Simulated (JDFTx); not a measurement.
# Geometry relaxation, with input and output: TaRu (part 2 of 3)

The same run, continued: TaRu (Pm-3m, 2 atoms in the cell); Kohn-Sham DFT of a periodic cell, r2SCAN, SG15-PBE-1.2, no spin polarisation (JDFTx 1.7.0 (patched build)); cutoff 1088.45 eV, 2×2×2 k-mesh, fermi-dirac of 0.05 eV. The structure derives from an entry of the Crystallography Open Database. The run did not end well. The settings are looser than a standard set-up, so the numbers are not reference values.

Geometry of the input (Å; fractional positions):
```
3.1870  0.0000  0.0000
0.0000  3.1870  0.0000
0.0000  0.0000  3.1870
Ta 0.5000  0.5000  0.5000
Ru 0.0000  0.0000  0.0000
```

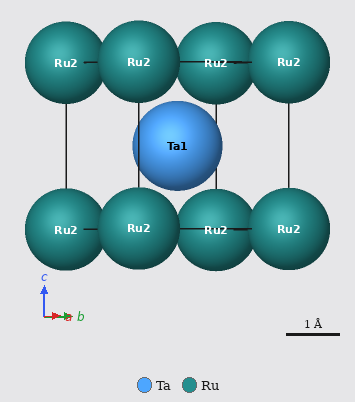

**Figure 1.** The input geometry (spheres-only view of the cell of the calculation, seen at an oblique angle; atoms are numbered from 1 in the order of the input). An atom can appear more than once, as a periodic image.

### Output, continued
```
LatticeMinimize: Iter:   0  F: -341.965933109001526  |grad|_K:  2.869e-02

-------- Electronic minimization -----------
Will mix electronic and kinetic density at each iteration.
	FillingsUpdate:  mu: +1.004582030  nElectrons: 43.000000
	FillingsUpdate:  mu: +1.019462188  nElectrons: 43.000000
SCF: Cycle:  0   F: -341.964110045597408   dF: -1.747e-03   |Residual|: 3.851e-01   |deigs|: 1.636e-04
	FillingsUpdate:  mu: +1.014903651  nElectrons: 43.000000
SCF: Cycle:  1   F: -341.965065674978973   dF: -9.556e-04   |Residual|: 1.577e-01   |deigs|: 1.013e-02
	FillingsUpdate:  mu: +1.017671296  nElectrons: 43.000000
SCF: Cycle:  2   F: -341.881565889410240   dF: +8.350e-02   |Residual|: 4.834e-01   |deigs|: 9.797e-03
	FillingsUpdate:  mu: +1.013341501  nElectrons: 43.000000
SCF: Cycle:  3   F: -341.965199503090219   dF: -8.363e-02   |Residual|: 6.972e-02   |deigs|: 7.833e-03
	FillingsUpdate:  mu: +1.014184894  nElectrons: 43.000000
SCF: Cycle:  4   F: -341.966399414515934   dF: -1.200e-03   |Residual|: 3.210e-02   |deigs|: 1.522e-03
	FillingsUpdate:  mu: +1.013917249  nElectrons: 43.000000
SCF: Cycle:  5   F: -341.966531776918373   dF: -1.324e-04   |Residual|: 2.431e-02   |deigs|: 5.204e-04
	FillingsUpdate:  mu: +1.013777910  nElectrons: 43.000000
SCF: Cycle:  6   F: -341.966667303221755   dF: -1.355e-04   |Residual|: 1.188e-02   |deigs|: 5.883e-04
	FillingsUpdate:  mu: +1.013789242  nElectrons: 43.000000
SCF: Cycle:  7   F: -341.966707900935489   dF: -4.060e-05   |Residual|: 2.467e-03   |deigs|: 1.901e-04
	FillingsUpdate:  mu: +1.013812516  nElectrons: 43.000000
SCF: Cycle:  8   F: -341.966708890977031   dF: -9.900e-07   |Residual|: 9.015e-04   |deigs|: 5.389e-05
	FillingsUpdate:  mu: +1.013805320  nElectrons: 43.000000
SCF: Cycle:  9   F: -341.966708946917493   dF: -5.594e-08   |Residual|: 6.177e-04   |deigs|: 2.129e-05
	FillingsUpdate:  mu: +1.013799651  nElectrons: 43.000000
SCF: Cycle: 10   F: -341.966708955659499   dF: -8.742e-09   |Residual|: 1.697e-04   |deigs|: 1.162e-05
	FillingsUpdate:  mu: +1.013799151  nElectrons: 43.000000
SCF: Cycle: 11   F: -341.966708951940120   dF: +3.719e-09   |Residual|: 1.284e-04   |deigs|: 3.946e-06
	FillingsUpdate:  mu: +1.013799304  nElectrons: 43.000000
SCF: Cycle: 12   F: -341.966708957859169   dF: -5.919e-09   |Residual|: 1.493e-05   |deigs|: 1.728e-06
	FillingsUpdate:  mu: +1.013799490  nElectrons: 43.000000
SCF: Cycle: 13   F: -341.966708957876449   dF: -1.728e-11   |Residual|: 1.427e-05   |deigs|: 6.508e-07
	FillingsUpdate:  mu: +1.013799526  nElectrons: 43.000000
SCF: Cycle: 14   F: -341.966708957910157   dF: -3.371e-11   |Residual|: 3.079e-06   |deigs|: 1.362e-07
SCF: Converged (|Delta E|<1.000000e-09 for 2 iters).

Setting wave functions to eigenvectors of Hamiltonian
# Lattice vectors:
R =
[      6.00599            0            0  ]
[            0      6.00599            0  ]
[            0            0      6.00599  ]
unit cell volume = 216.648

# Strain tensor in Cartesian coordinates:
[  -0.00275064            0            0  ]
[            0  -0.00275064            0  ]
[            0            0  -0.00275064  ]

# Stress tensor in Cartesian coordinates [Eh/a0^3]:
[  0.000405742            0            0  ]
[            0  0.000405742            0  ]
[            0            0  0.000405742  ]

# Ionic positions in lattice coordinates:
ion Ta   0.500000000000000   0.500000000000000   0.500000000000000 1
ion Ru  -0.000000000000000  -0.000000000000000   0.000000000000000 1

# Forces in Cartesian coordinates:
force Ta  -0.000000000000000  -0.000000000000000   0.000000000000000 1
force Ru  -0.000000000000000  -0.000000000000000  -0.000000000000000 1

# Energy components:
   Eewald =     -290.3443037236039572
       EH =       66.3949131881724099
     Eloc =     -168.5015829585369147
      Enl =      -49.4876528194394112
      Exc =      -29.7162944606161936
       KE =      129.6913704020049920
-------------------------------------
     Etot =     -341.9635503720190854
       TS =        0.0031585858910961
-------------------------------------
        F =     -341.9667089579101571

LatticeMinimize: Iter:   1  F: -341.966708957910157  |grad|_K:  2.528e-02  alpha:  1.000e+00  linmin: -1.000e+00

-------- Electronic minimization -----------
Will mix electronic and kinetic density at each iteration.
	FillingsUpdate:  mu: +1.013799526  nElectrons: 43.000000
	FillingsUpdate:  mu: +1.115809975  nElectrons: 43.000000
SCF: Cycle:  0   F: -341.763271874773523   dF: -2.834e-02   |Residual|: 2.920e+00   |deigs|: 8.721e-03
	FillingsUpdate:  mu: +1.085382595  nElectrons: 43.000000
SCF: Cycle:  1   F: -341.772850073826021   dF: -9.578e-03   |Residual|: 1.341e+00   |deigs|: 7.980e-02
	FillingsUpdate:  mu: +1.100227746  nElectrons: 43.000000
[... 15 further cycles ...]
SCF: Cycle: 17   F: -341.969214711515122   dF: -1.028e-10   |Residual|: 9.787e-06   |deigs|: 5.777e-07
	FillingsUpdate:  mu: +1.082826319  nElectrons: 43.000000
SCF: Cycle: 18   F: -341.969214711531890   dF: -1.677e-11   |Residual|: 7.863e-06   |deigs|: 3.884e-07
SCF: Converged (|Delta E|<1.000000e-09 for 2 iters).

Setting wave functions to eigenvectors of Hamiltonian
# Lattice vectors:
R =
[      5.88689            0            0  ]
[            0      5.88689            0  ]
[            0            0      5.88689  ]
unit cell volume = 204.013

# Strain tensor in Cartesian coordinates:
[   -0.0225265            0            0  ]
[            0   -0.0225265            0  ]
[            0            0   -0.0225265  ]

# Stress tensor in Cartesian coordinates [Eh/a0^3]:
[ -3.34575e-05            0            0  ]
[            0 -3.34575e-05            0  ]
[            0            0 -3.34575e-05  ]

# Ionic positions in lattice coordinates:
ion Ta   0.500000000000000   0.500000000000000   0.500000000000000 1
ion Ru  -0.000000000000000  -0.000000000000000   0.000000000000000 1

# Forces in Cartesian coordinates:
force Ta   0.000000000000000  -0.000000000000000  -0.000000000000000 1
force Ru   0.000000000000000  -0.000000000000000  -0.000000000000000 1

# Energy components:
   Eewald =     -296.2184377761758469
       EH =       63.4634640355234438
     Eloc =     -159.8018611834790477
      Enl =      -49.4437283575250532
      Exc =      -29.7968228139950284
       KE =      129.8312635944502347
-------------------------------------
     Etot =     -341.9661225012013119
       TS =        0.0030922103305842
-------------------------------------
        F =     -341.9692147115318903

LatticeMinimize: Iter:   2  F: -341.969214711531890  |grad|_K:  1.963e-03  alpha:  1.000e+00  linmin:  1.000e+00

-------- Electronic minimization -----------
Will mix electronic and kinetic density at each iteration.
	FillingsUpdate:  mu: +1.082826319  nElectrons: 43.000000
	FillingsUpdate:  mu: +1.075243243  nElectrons: 43.000000
SCF: Cycle:  0   F: -341.968636701655043   dF: -4.578e-04   |Residual|: 1.884e-01   |deigs|: 3.936e-05
	FillingsUpdate:  mu: +1.077375969  nElectrons: 43.000000
SCF: Cycle:  1   F: -341.969137360466675   dF: -5.007e-04   |Residual|: 6.667e-02   |deigs|: 4.973e-03
	FillingsUpdate:  mu: +1.078546595  nElectrons: 43.000000
[... 10 further cycles ...]
SCF: Cycle: 12   F: -341.969228534450565   dF: -5.059e-12   |Residual|: 1.880e-05   |deigs|: 1.470e-06
	FillingsUpdate:  mu: +1.078033090  nElectrons: 43.000000
SCF: Cycle: 13   F: -341.969228534458466   dF: -7.901e-12   |Residual|: 4.337e-06   |deigs|: 8.696e-07
SCF: Converged (|Delta E|<1.000000e-09 for 2 iters).

Setting wave functions to eigenvectors of Hamiltonian
# Lattice vectors:
R =
[      5.89489            0            0  ]
[            0      5.89489            0  ]
[            0            0      5.89489  ]
unit cell volume = 204.845

# Strain tensor in Cartesian coordinates:
[   -0.0211987            0            0  ]
[            0   -0.0211987            0  ]
[            0            0   -0.0211987  ]

# Stress tensor in Cartesian coordinates [Eh/a0^3]:
[   1.6759e-07            0            0  ]
[            0   1.6759e-07            0  ]
[            0            0   1.6759e-07  ]

# Ionic positions in lattice coordinates:
ion Ta   0.500000000000000   0.500000000000000   0.500000000000000 1
ion Ru  -0.000000000000000  -0.000000000000000   0.000000000000000 1

# Forces in Cartesian coordinates:
force Ta  -0.000000000000000   0.000000000000000   0.000000000000000 1
force Ru   0.000000000000000   0.000000000000000   0.000000000000000 1

# Energy components:
   Eewald =     -295.8166123276308213
       EH =       63.6614257868427273
     Eloc =     -160.3941603544422776
      Enl =      -49.4468451973711183
      Exc =      -29.7911671910903202
       KE =      129.8212267840325751
-------------------------------------
     Etot =     -341.9661324996592384
       TS =        0.0030960347992032
-------------------------------------
        F =     -341.9692285344584661

LatticeMinimize: Iter:   3  F: -341.969228534458466  |grad|_K:  9.873e-06  alpha:  1.000e+00  linmin:  1.000e+00

-------- Electronic minimization -----------
Will mix electronic and kinetic density at each iteration.
	FillingsUpdate:  mu: +1.078033090  nElectrons: 43.000000
	FillingsUpdate:  mu: +1.078068482  nElectrons: 43.000000
SCF: Cycle:  0   F: -341.969228524047537   dF: -1.201e-08   |Residual|: 7.733e-04   |deigs|: 7.710e-10
	FillingsUpdate:  mu: +1.078059834  nElectrons: 43.000000
SCF: Cycle:  1   F: -341.969228436693868   dF: +8.735e-08   |Residual|: 6.780e-04   |deigs|: 1.698e-05
	FillingsUpdate:  mu: +1.078061998  nElectrons: 43.000000
[... 6 further cycles ...]
SCF: Cycle:  8   F: -341.969228534652075   dF: -1.137e-12   |Residual|: 2.008e-05   |deigs|: 2.398e-07
	FillingsUpdate:  mu: +1.078055465  nElectrons: 43.000000
SCF: Cycle:  9   F: -341.969228534745810   dF: -9.373e-11   |Residual|: 2.488e-06   |deigs|: 5.973e-07
SCF: Converged (|Delta E|<1.000000e-09 for 2 iters).

Setting wave functions to eigenvectors of Hamiltonian
# Lattice vectors:
R =
[      5.89485            0            0  ]
[            0      5.89485            0  ]
[            0            0      5.89485  ]
unit cell volume = 204.842

# Strain tensor in Cartesian coordinates:
[   -0.0212049            0            0  ]
[            0   -0.0212049            0  ]
[            0            0   -0.0212049  ]

# Stress tensor in Cartesian coordinates [Eh/a0^3]:
[ -1.37627e-08            0            0  ]
[            0 -1.37627e-08            0  ]
[            0            0 -1.37627e-08  ]

# Ionic positions in lattice coordinates:
ion Ta   0.500000000000000   0.500000000000000   0.500000000000000 1
ion Ru  -0.000000000000000  -0.000000000000000   0.000000000000000 1

# Forces in Cartesian coordinates:
force Ta   0.000000000000000   0.000000000000000   0.000000000000000 1
force Ru  -0.000000000000000   0.000000000000000   0.000000000000000 1

# Energy components:
   Eewald =     -295.8184815671481260
       EH =       63.6605019582627847
     Eloc =     -160.3913973464127025
      Enl =      -49.4468306167205043
      Exc =      -29.7911927055634038
       KE =      129.8212677600974132
-------------------------------------
     Etot =     -341.9661325174845388
       TS =        0.0030960172612516
-------------------------------------
        F =     -341.9692285347458096

LatticeMinimize: Iter:   4  F: -341.969228534745810  |grad|_K:  8.108e-07  alpha:  1.000e+00  linmin:  1.000e+00

-------- Electronic minimization -----------
Will mix electronic and kinetic density at each iteration.
	FillingsUpdate:  mu: +1.078055465  nElectrons: 43.000000
	FillingsUpdate:  mu: +1.078052999  nElectrons: 43.000000
SCF: Cycle:  0   F: -341.969228533876731   dF: +7.487e-10   |Residual|: 4.583e-05   |deigs|: 0.000e+00
	FillingsUpdate:  mu: +1.078052404  nElectrons: 43.000000
SCF: Cycle:  1   F: -341.969228489361683   dF: +4.452e-08   |Residual|: 3.567e-04   |deigs|: 4.246e-06
	FillingsUpdate:  mu: +1.078053081  nElectrons: 43.000000
[... 5 further cycles ...]
SCF: Cycle:  7   F: -341.969228534694025   dF: -9.237e-11   |Residual|: 5.102e-05   |deigs|: 1.488e-06
	FillingsUpdate:  mu: +1.078053429  nElectrons: 43.000000
SCF: Cycle:  8   F: -341.969228534706417   dF: -1.239e-11   |Residual|: 4.355e-05   |deigs|: 2.495e-07
SCF: Converged (|Delta E|<1.000000e-09 for 2 iters).

Setting wave functions to eigenvectors of Hamiltonian
LatticeMinimize: 	Wolfe criterion not satisfied: alpha: 1  (E-E0)/|gdotd0|: 10.5621  gdotd/gdotd0: -10.7265 (taking cubic step)

-------- Electronic minimization -----------
Will mix electronic and kinetic density at each iteration.
	FillingsUpdate:  mu: +1.078053429  nElectrons: 43.000000
	FillingsUpdate:  mu: +1.078056827  nElectrons: 43.000000
SCF: Cycle:  0   F: -341.969228533443186   dF: +1.057e-09   |Residual|: 5.378e-05   |deigs|: 0.000e+00
	FillingsUpdate:  mu: +1.078057474  nElectrons: 43.000000
SCF: Cycle:  1   F: -341.969228472017960   dF: +6.143e-08   |Residual|: 4.205e-04   |deigs|: 5.038e-06
	FillingsUpdate:  mu: +1.078056660  nElectrons: 43.000000
[... 4 further cycles ...]
SCF: Cycle:  6   F: -341.969228534465856   dF: -2.615e-11   |Residual|: 1.067e-04   |deigs|: 2.266e-07
	FillingsUpdate:  mu: +1.078056513  nElectrons: 43.000000
SCF: Cycle:  7   F: -341.969228534673618   dF: -2.078e-10   |Residual|: 6.952e-05   |deigs|: 1.147e-06
SCF: Converged (|Delta E|<1.000000e-09 for 2 iters).

Setting wave functions to eigenvectors of Hamiltonian
LatticeMinimize: 	Wolfe criterion not satisfied: alpha: 0.0221422  (E-E0)/|gdotd0|: 19.3563  gdotd/gdotd0: 24.0431 (taking cubic step)

-------- Electronic minimization -----------
Will mix electronic and kinetic density at each iteration.
	FillingsUpdate:  mu: +1.078056513  nElectrons: 43.000000
	FillingsUpdate:  mu: +1.078054144  nElectrons: 43.000000
SCF: Cycle:  0   F: -341.969228534184424   dF: +4.928e-10   |Residual|: 3.666e-05   |deigs|: 0.000e+00
	FillingsUpdate:  mu: +1.078054838  nElectrons: 43.000000
SCF: Cycle:  1   F: -341.969228507563571   dF: +2.662e-08   |Residual|: 2.829e-04   |deigs|: 3.117e-06
	FillingsUpdate:  mu: +1.078054470  nElectrons: 43.000000
[... 3 further cycles ...]
SCF: Cycle:  5   F: -341.969228534649119   dF: -4.093e-12   |Residual|: 6.992e-05   |deigs|: 6.697e-09
	FillingsUpdate:  mu: +1.078054169  nElectrons: 43.000000
SCF: Cycle:  6   F: -341.969228534669867   dF: -2.075e-11   |Residual|: 6.473e-05   |deigs|: 2.685e-07
SCF: Converged (|Delta E|<1.000000e-09 for 2 iters).

Setting wave functions to eigenvectors of Hamiltonian
LatticeMinimize: 	Wolfe criterion not satisfied: alpha: 4.18078e-06  (E-E0)/|gdotd0|: 20.3622  gdotd/gdotd0: -26.5183 (taking cubic step)

-------- Electronic minimization -----------
Will mix electronic and kinetic density at each iteration.
	FillingsUpdate:  mu: +1.078054169  nElectrons: 43.000000
	FillingsUpdate:  mu: +1.078056868  nElectrons: 43.000000
SCF: Cycle:  0   F: -341.969228531875444   dF: +2.793e-09   |Residual|: 8.761e-05   |deigs|: 0.000e+00
	FillingsUpdate:  mu: +1.078055400  nElectrons: 43.000000
SCF: Cycle:  1   F: -341.969228374844249   dF: +1.570e-07   |Residual|: 6.716e-04   |deigs|: 7.720e-06
	FillingsUpdate:  mu: +1.078056445  nElectrons: 43.000000
[... 4 further cycles ...]
SCF: Cycle:  6   F: -341.969228534625074   dF: -4.695e-11   |Residual|: 7.279e-05   |deigs|: 2.125e-07
	FillingsUpdate:  mu: +1.078056908  nElectrons: 43.000000
SCF: Cycle:  7   F: -341.969228534627064   dF: -1.990e-12   |Residual|: 7.419e-05   |deigs|: 1.006e-07
SCF: Converged (|Delta E|<1.000000e-09 for 2 iters).

Setting wave functions to eigenvectors of Hamiltonian
LatticeMinimize: 	Wolfe criterion not satisfied: alpha: 1.43067e-13  (E-E0)/|gdotd0|: 31.8388  gdotd/gdotd0: 32.7122 (taking cubic step)

-------- Electronic minimization -----------
Will mix electronic and kinetic density at each iteration.
	FillingsUpdate:  mu: +1.078056908  nElectrons: 43.000000
	FillingsUpdate:  mu: +1.078053854  nElectrons: 43.000000
SCF: Cycle:  0   F: -341.969228533014302   dF: +1.613e-09   |Residual|: 6.821e-05   |deigs|: 0.000e+00
	FillingsUpdate:  mu: +1.078055054  nElectrons: 43.000000
SCF: Cycle:  1   F: -341.969228438777066   dF: +9.424e-08   |Residual|: 5.233e-04   |deigs|: 5.937e-06
	FillingsUpdate:  mu: +1.078054282  nElectrons: 43.000000
[... 7 further cycles ...]
SCF: Cycle:  9   F: -341.969228534562546   dF: -1.296e-11   |Residual|: 7.642e-05   |deigs|: 2.065e-07
	FillingsUpdate:  mu: +1.078054778  nElectrons: 43.000000
SCF: Cycle: 10   F: -341.969228534590059   dF: -2.751e-11   |Residual|: 3.965e-05   |deigs|: 1.912e-06
SCF: Converged (|Delta E|<1.000000e-09 for 2 iters).

Setting wave functions to eigenvectors of Hamiltonian
LatticeMinimize: 	Undoing step.
```

Time and hardware: the r2SCAN cell relaxation behind this (2 atoms in its input) lasted 3.2 min of wall time on one thread of Intel Xeon 6975P-C (Granite Rapids). The command was `jdftx -c 1 -i TaRu.in -o TaRu.out`. The host was shared with other jobs, which can slow a run.
